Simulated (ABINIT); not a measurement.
## Run report: MoSe2, band-structure run (part 1 of 2)

- system: MoSe2 (R3m, 3 atoms in the cell)
- method: Kohn-Sham DFT of a periodic cell, TB-mBJ, JTH PAW LDA v2.0, no spin polarisation (ABINIT 10.8.3)

The structure derives from a Materials Project entry.

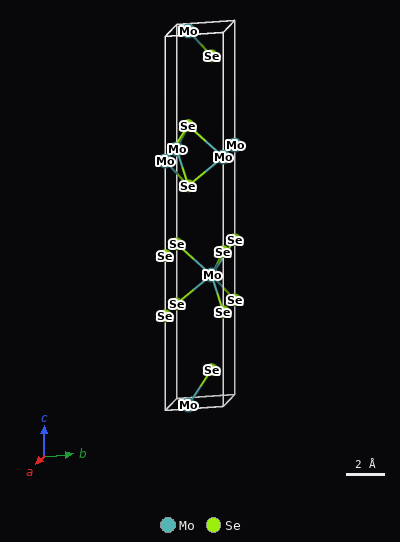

**Figure 1.** The structure (ball-and-stick view of the cell 3 times as large as that of the calculation, set on its symmetry axes, seen slightly off an axis). An atom can appear more than once, as a periodic image. Near neighbours in the periodic cell (some may lie outside the picture): Mo has 6 Se at 2.53 Å; Se has 3 Mo at 2.53 Å.

## Results in brief

| quantity | value |
| --- | --- |
| outcome | converged |
| space group (tolerance 0.01 Å) | R3m (160) |
| electrons treated | 26 |
| Fermi energy | 4.446 eV |
| gap on the k-point mesh | 1.27 eV |
| gap on the band path | 1.46 eV |
| hardware | 1 thread of Arm Neoverse V2, 24 GiB of memory available, shared host |

## Input
```
# Datasets: ground state, then fixed potential
ndtset 2

# Pseudopotentials
pp_dirpath "./"
pseudos "Mo.LDA_PW-JTH.xml, Se.LDA_PW-JTH.xml"

# Structure
acell 3*1.0
rprim
     3.1370747462     1.8111909492    12.9631175411
    -3.1370747462     1.8111909492    12.9631175411
     0.0000000000    -3.6223818984    12.9631175411
ntypat 2
znucl 42 34
natom 3
typat 1 2 2
xred
     0.6667599600     0.6667599600     0.6667599600
     0.2530624500     0.2530624500     0.2530624500
     0.4138445900     0.4138445900     0.4138445900

# Plane-wave basis
ecut 18.0
pawecutdg 36.0

# Exchange and correlation
ixc -208012
usekden 1
pawxcdev 0

# Bands and occupations
occopt 3
tsmear 0.05 eV

# SCF cycle
nstep 100
diemix 0.3
optforces 0
optstress 0

# Output
iomode 3
prtwf 0
prteig 0
prtebands 0
enunit 1
prtden1 1
prtkden1 1

# Dataset 1
kptopt1 1
ngkpt1 6 6 6
nshiftk1 1
shiftk1 0.0 0.0 0.0
nband1 17
tolvrs1 1.0e-7

# Dataset 2: bands along G-L-B1
iscf2 -2
getden2 1
getkden2 1
nband2 23
nbdbuf2 4
tolwfr2 1.0e-11
kptopt2 -2
ndivsm2 5
prteig2 1
prtvol2 -3
kptbounds2
     0.0000000000     0.0000000000     0.0000000000
     0.5000000000     0.0000000000     0.0000000000
     0.5000000000     0.1796808914    -0.1796808914
```

Run as:
```bash
abinit run.abi > log 2>&1
```

## Output
```
.Version 10.8.3 of ABINIT
 DATASET    1 : space group R3 m (#160); Bravais hR (rhombohedral)
================================================================================
 Values of the parameters that define the memory need for DATASET  1.
     intxc =       0    ionmov =       0      iscf =       7    lmnmax =      18
     lnmax =       6     mgfft =      54  mpssoang =       3    mqgrid =    3001
     natom =       3  nloc_mem =       2    nspden =       1   nspinor =       1
    nsppol =       1      nsym =       6    n1xccc =       1    ntypat =       2
    occopt =       3   xclevel =       2
       mpw =        1642          nfft =      157464          nkpt =          32
 PAW method is used; the additional fine FFT grid is defined by:
   mgfftf=        75    nfftf =    421875
================================================================================
================================================================================

 DATASET    2 : space group R3 m (#160); Bravais hR (rhombohedral)
================================================================================
 Values of the parameters that define the memory need for DATASET  2.
     intxc =       0    ionmov =       0      iscf =      -2    lmnmax =      18
     lnmax =       6     mgfft =      54  mpssoang =       3    mqgrid =    3001
     natom =       3  nloc_mem =       2    nspden =       1   nspinor =       1
    nsppol =       1      nsym =       6    n1xccc =       1    ntypat =       2
    occopt =       3   xclevel =       2
       mpw =        1630          nfft =      157464          nkpt =          14
 PAW method is used; the additional fine FFT grid is defined by:
   mgfftf=        75    nfftf =    421875
================================================================================
================================================================================

--------------------------------------------------------------------------------
------------- Echo of variables that govern the present computation ------------
--------------------------------------------------------------------------------
 -outvars: echo values of preprocessed input variables --------
            acell      1.0000000000E+00  1.0000000000E+00  1.0000000000E+00 Bohr
              amu      9.59400000E+01  7.89600000E+01
           diemix      3.00000000E-01
             ecut      1.80000000E+01 Hartree
           enunit           1
           getden1          0
           getden2          1
          getkden1          0
          getkden2          1
             iscf1          7
             iscf2         -2
              ixc     -208012
           jdtset        1    2
           kptopt1          1
           kptopt2         -2
         kptrlatt        6    0    0      0    6    0      0    0    6
          kptrlen1     3.76448970E+01
          kptrlen2     3.00000000E+01
            natom           3
            nband1         17
            nband2         23
           nbdbuf1          0
           nbdbuf2          4
           ndtset           2
           ndivsm1          0
           ndivsm2          5
            ngfft          54      54      54
          ngfftdg          75      75      75
             nkpt1         32
             nkpt2         14
            nstep         100
             nsym           6
           ntypat           2
           occopt           3
        optforces           0
        optstress           0
        pawecutdg      3.60000000E+01 Hartree
         pawxcdev           0
        prtebands           0
           prteig1          0
           prteig2          1
          prtkden           1
           prtvol1          0
           prtvol2         -3
            prtwf           0
            rprim      3.1370747462E+00  1.8111909492E+00  1.2963117541E+01
                      -3.1370747462E+00  1.8111909492E+00  1.2963117541E+01
                       0.0000000000E+00 -3.6223818984E+00  1.2963117541E+01
           shiftk1     0.00000000E+00  0.00000000E+00  0.00000000E+00
           shiftk2     5.00000000E-01  5.00000000E-01  5.00000000E-01
          spgroup         160
           tolvrs1     1.00000000E-07
           tolvrs2     0.00000000E+00
           tolwfr1     0.00000000E+00
           tolwfr2     1.00000000E-11
           tsmear      1.83746611E-03 Hartree
            typat      1  2  2
          usekden           1
           useylm           1
           xangst      2.7317756135E-16 -4.2070266370E-17  1.3721492678E+01
                      -1.2546551891E-17  1.5486554397E-17  5.2078630437E+00
                      -8.9175279604E-18 -1.3568598143E-16  8.5166564462E+00
            xcart      5.1623077469E-16 -7.9501281483E-17  2.5929863200E+01
                      -2.3709546898E-17  2.9265346444E-17  9.8414348538E+00
                      -1.6851685565E-17 -2.5640934402E-16  1.6094148192E+01
             xred      6.6675996000E-01  6.6675996000E-01  6.6675996000E-01
                       2.5306245000E-01  2.5306245000E-01  2.5306245000E-01
                       4.1384459000E-01  4.1384459000E-01  4.1384459000E-01
            znucl       42.00000   34.00000

================================================================================

 chkinp: Checking input parameters for consistency, jdtset=   1.

 chkinp: Checking input parameters for consistency, jdtset=   2.

================================================================================
== DATASET  1 ==================================================================

--- !DatasetInfo
iteration_state: {dtset: 1, }
dimensions: {natom: 3, nkpt: 32, mband: 17, nsppol: 1, nspinor: 1, nspden: 1, mpw: 1642, }
cutoff_energies: {ecut:  18.0, pawecutdg:  36.0, }
electrons: {nelect:   2.60000000E+01, charge:   0.00000000E+00, occopt:   3.00000000E+00, tsmear:   1.83746611E-03, }
meta: {optdriver: 0, ionmov: 0, optcell: 0, iscf: 7, paral_kgb: 0, }
...

 Real(R)+Recip(G) space primitive vectors, cartesian coordinates (Bohr,Bohr^-1):
 R(1)=  3.1370747  1.8111909 12.9631175  G(1)=  0.1593842  0.0920205  0.0257140
 R(2)= -3.1370747  1.8111909 12.9631175  G(2)= -0.1593842  0.0920205  0.0257140
 R(3)=  0.0000000 -3.6223819 12.9631175  G(3)=  0.0000000 -0.1840410  0.0257140
 Unit cell volume ucvol=  4.4192627E+02 bohr^3
 Angles (23,13,12)=  2.69559218E+01  2.69559218E+01  2.69559218E+01 degrees

 Coarse grid specifications (used for wave-functions):

 getcut: wavevector=  0.0000  0.0000  0.0000  ngfft=  54  54  54
         ecut(hartree)=     18.000   => boxcut(ratio)=   2.10071

 Fine grid specifications (used for densities):

 getcut: wavevector=  0.0000  0.0000  0.0000  ngfft=  75  75  75
         ecut(hartree)=     36.000   => boxcut(ratio)=   2.03554

--- Pseudopotential description ------------------------------------------------
- pspini: atom type   1  psp file is ./Mo.LDA_PW-JTH.xml
 Pseudopotential format is: paw10
 basis_size (lnmax)=  6 (lmn_size= 18), orbitals=   0   0   1   1   2   2
 Spheres core radius: rc_sph= 2.20740211
 Shapefunction is SIN type: shapef(r)=[sin(pi*r/rshp)/(pi*r/rshp)]**2
 Radius for shape functions =  1.91008465
 Compensation charge density is not taken into account in XC energy/potential

- pspini: atom type   2  psp file is ./Se.LDA_PW-JTH.xml
 Pseudopotential format is: paw10
 basis_size (lnmax)=  4 (lmn_size=  8), orbitals=   0   0   1   1
 Spheres core radius: rc_sph= 2.21132333
 Shapefunction is BESSEL type: shapef(r,l)=aa(1,l)*jl(q(1,l)*r)+aa(2,l)*jl(q(2,l)*r)
 Radius for shape functions =  2.00656599
 Compensation charge density is not taken into account in XC energy/potential

   2.30408526E+03                                ecore*ucvol(ha*bohr**3)
--------------------------------------------------------------------------------

================================================================================

--- !BeginCycle
iteration_state: {dtset: 1, }
solver: {iscf: 7, nstep: 100, nline: 4, wfoptalg: 10, }
tolerances: {tolvrs: 1.00E-07, }
...

     iter   Etot(hartree)      deltaE(h)  residm     vres2
 ETOT  1  -72.048000984588    -7.205E+01 1.044E+00 9.381E+04
 ETOT  2  -68.801551605037     3.246E+00 5.018E-02 1.931E+05
 ETOT  3  -66.357145380277     2.444E+00 9.801E-03 2.964E+05
 ETOT  4  -72.301662586320    -5.945E+00 1.959E-01 1.104E+05
 ETOT  5  -72.700268135850    -3.986E-01 1.753E-02 4.718E+04
 ETOT  6  -72.891527613170    -1.913E-01 3.786E-03 3.025E+04
 ETOT  7  -73.053526736393    -1.620E-01 9.470E-03 3.322E+03
 ETOT  8  -73.279926006658    -2.264E-01 1.734E-03 2.834E+02
 ETOT  9  -73.278162385434     1.764E-03 4.393E-05 6.970E+01
 ETOT 10  -73.204542708932     7.362E-02 5.765E-05 4.982E+01
 ETOT 11  -73.224351236755    -1.981E-02 3.413E-05 8.935E+01
 ETOT 12  -73.187946708128     3.640E-02 1.021E-05 5.345E+00
 ETOT 13  -73.181276228967     6.670E-03 1.205E-06 3.082E+00
 ETOT 14  -73.178911202785     2.365E-03 1.528E-06 1.381E+00
 ETOT 15  -73.179782552106    -8.713E-04 1.018E-07 6.408E-01
 ETOT 16  -73.178940808239     8.417E-04 2.214E-08 3.160E-01
 ETOT 17  -73.178404590861     5.362E-04 2.530E-08 1.384E-01
 ETOT 18  -73.178609765900    -2.052E-04 6.216E-10 6.700E-02
 ETOT 19  -73.178619162099    -9.396E-06 1.224E-09 3.291E-02
 ETOT 20  -73.178628035583    -8.873E-06 4.038E-11 1.622E-02
 ETOT 21  -73.178684945816    -5.691E-05 8.161E-11 7.696E-03
 ETOT 22  -73.178694797252    -9.851E-06 5.061E-12 3.795E-03
 ETOT 23  -73.178684667729     1.013E-05 4.048E-12 1.903E-03
 ETOT 24  -73.178681133250     3.534E-06 3.381E-12 9.476E-04
 ETOT 25  -73.178681044241     8.901E-08 5.455E-12 4.617E-04
 ETOT 26  -73.178672407330     8.637E-06 3.610E-12 2.279E-04
 ETOT 27  -73.178670658024     1.749E-06 3.371E-13 1.123E-04
 ETOT 28  -73.178672347478    -1.689E-06 2.029E-13 5.500E-05
 ETOT 29  -73.178674806715    -2.459E-06 1.284E-13 2.631E-05
 ETOT 30  -73.178675997291    -1.191E-06 8.889E-14 1.287E-05
 ETOT 31  -73.178676120670    -1.234E-07 1.643E-15 6.372E-06
 ETOT 32  -73.178676487365    -3.667E-07 3.383E-15 3.169E-06
 ETOT 33  -73.178677478748    -9.914E-07 2.635E-14 1.484E-06
 ETOT 34  -73.178677759916    -2.812E-07 1.936E-15 7.119E-07
 ETOT 35  -73.178677424264     3.357E-07 4.068E-15 3.521E-07
 ETOT 36  -73.178677247512     1.768E-07 1.300E-15 1.762E-07
 ETOT 37  -73.178677057201     1.903E-07 1.479E-15 8.590E-08

 At SCF step   37       vres2   =  8.59E-08 < tolvrs=  1.00E-07 =>converged.

Result for kinetic energy density :

--------------------------------------------------------------------------------
 Total kinetic energy density [Ha/Bohr^3]
)     Maximum=    5.1492E-01  at reduced coord.    0.6533    0.6667    0.6667
)     Minimum=    5.8505E-04  at reduced coord.    0.8400    0.8400    0.8267
   Integrated=    1.6748E+01
--------------------------------------------------------------------------------

--- !ResultsGS
iteration_state: {dtset: 1, }
comment   : Summary of ground state results
lattice_vectors:
- [  3.1370747,   1.8111909,  12.9631175, ]
- [ -3.1370747,   1.8111909,  12.9631175, ]
- [  0.0000000,  -3.6223819,  12.9631175, ]
lattice_lengths: [  13.45972,   13.45972,   13.45972, ]
lattice_angles: [ 26.956,  26.956,  26.956, ] # degrees, (23, 13, 12)
lattice_volume:   4.4192627E+02
convergence: {deltae:  1.903E-07, res2:  8.590E-08, residm:  1.479E-15, diffor:  0.000E+00, }
etotal    :  -7.31786771E+01
entropy   :   0.00000000E+00
fermie    :   1.63405129E-01
cartesian_stress_tensor: null
pressure_GPa: null
xred      :
- [  6.6676E-01,   6.6676E-01,   6.6676E-01, Mo]
- [  2.5306E-01,   2.5306E-01,   2.5306E-01, Se]
- [  4.1384E-01,   4.1384E-01,   4.1384E-01, Se]
cartesian_forces: null
force_length_stats: {min: null, max: null, mean: null, }
...

 Integrated electronic density in atomic spheres:
 ------------------------------------------------
 Atom  Sphere_radius  Integrated_density
    1        2.20740         11.28230900
    2        2.21132          4.02207974
    3        2.21132          4.02214136

================================================================================

 ----iterations are completed or convergence reached----

 Mean square residual over all n,k,spin=   27.277E-17; max=  14.792E-16
 reduced coordinates (array xred) for    3 atoms
       0.666759960000      0.666759960000      0.666759960000
       0.253062450000      0.253062450000      0.253062450000
       0.413844590000      0.413844590000      0.413844590000
 rms dE/dt=  0.0000E+00; max dE/dt=  0.0000E+00; dE/dt below (all hartree)
    1       0.000000000000      0.000000000000      0.000000000000
    2       0.000000000000      0.000000000000      0.000000000000
    3       0.000000000000      0.000000000000      0.000000000000

 cartesian coordinates (angstrom) at end:
    1      0.00000000000000    -0.00000000000000    13.72149267771873
    2     -0.00000000000000     0.00000000000000     5.20786304366651
    3     -0.00000000000000    -0.00000000000000     8.51665644619468
 length scales=  1.000000000000  1.000000000000  1.000000000000 bohr
              =  0.529177210544  0.529177210544  0.529177210544 angstroms
 Fermi (or HOMO) energy (eV) =   4.44648   Average Vxc (eV)=  -9.10628
 Eigenvalues (   eV  ) for nkpt=  32  k points:
 kpt#   1, nband= 17, wtk=  0.00463, kpt=  0.0000  0.0000  0.0000 (reduced coord)
 -57.35810  -31.40068  -31.28224  -31.28224  -10.68241   -9.52211   -1.92501    1.44027
   1.44027    2.34463    2.34463    2.73382    3.19063    6.51853    6.51853    6.80158
   6.80158
 prteigrs : prtvol=0 or 1, do not print more k-points.

--- !EnergyTerms
iteration_state     : {dtset: 1, }
comment             : Components of total free energy in Hartree
kinetic             :  1.67476050712954E+01
hartree             :  3.34203256422436E+01
xc                  : -1.86571631701613E+00
Ewald energy        : -5.23287738336114E+01
psp_core            :  5.21373232609970E+00
local_psp           : -8.97846936811886E+01
PAW spherical_terms :  1.54188437423622E+01
internal            : -7.31786770498152E+01
'-kT*entropy'       : -7.38585679445289E-09
total_energy        : -7.31786770572010E+01
total_energy_eV     : -1.99129324637341E+03
...

--- !EnergyTermsDC
iteration_state     : {dtset: 1, }
comment             : '"Double-counting" decomposition of free energy'
band_energy         : -1.20067228179802E+01
Ewald energy        : -5.23287738336114E+01
psp_core            :  5.21373232609970E+00
xc_dc               : -2.42884040551105E+01
PAW spherical_terms :  1.02314890583178E+01
internal            : -7.31786793222845E+01
'-kT*entropy'       : -7.38585679445289E-09
total_energy_dc     : -7.31786793296703E+01
total_energy_dc_eV  : -1.99129330821045E+03
...

--- !EnergyTermsWithPAWCore
iteration_state     : {dtset: 1, }
comment             : 'Components of total free energy, including PAW core contributions'
Total energy        : -8.61979940672910E+03
Total energy DC     : -8.61979940900157E+03
Total energy (eV)   : -2.34556691019383E+05
Total energy DC (eV): -2.34556691081220E+05
...

================================================================================
== DATASET  2 ==================================================================
```
